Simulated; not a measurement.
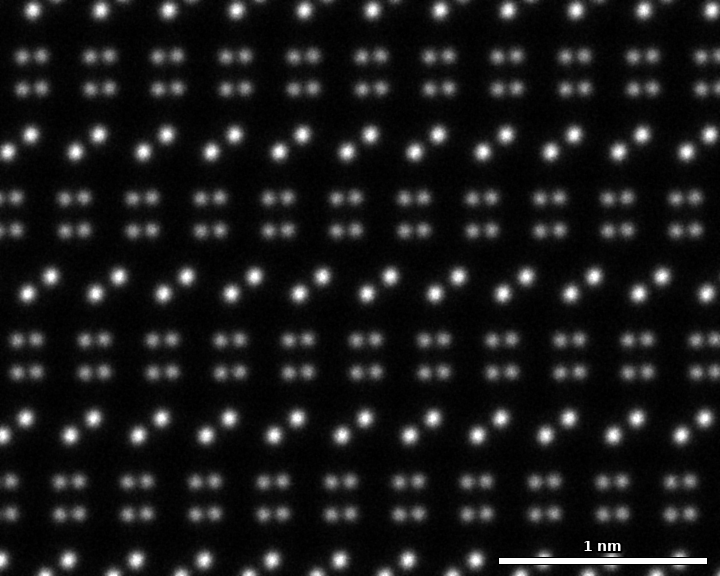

HAADF-like image of Si (C2/m, No. 12) along [011]. Simulated incoherent Z contrast: every atom adds Z^1.6 spread by a probe of 0.54 Å full width; channelling and multiple scattering are left out. The probe carries 25 % of its weight in a tail 2.5 times as wide. Shot noise was added.

One planar defect was built into the perfect crystal by geometry alone, without relaxation. Host structure: coordinates from a relaxation with the program, DFT PBEsol, scalar-relativistic, plane waves, PAW.

Question: Find the planar defect and say what kind it is.

Answer: A planar fault (a stacking fault) runs horizontally about 12 Å below the top edge. The part above it is shifted along the boundary by 1/3 of the 3.28 Å repeat of the rows (1.1 Å to the right, the same as 2.2 Å to the left); both parts keep the same orientation.

Cost: the PBEsol cell relaxation behind this (8 atoms in its input) took 2.5 min of wall time on one thread (processor not recorded). The program was a development build.
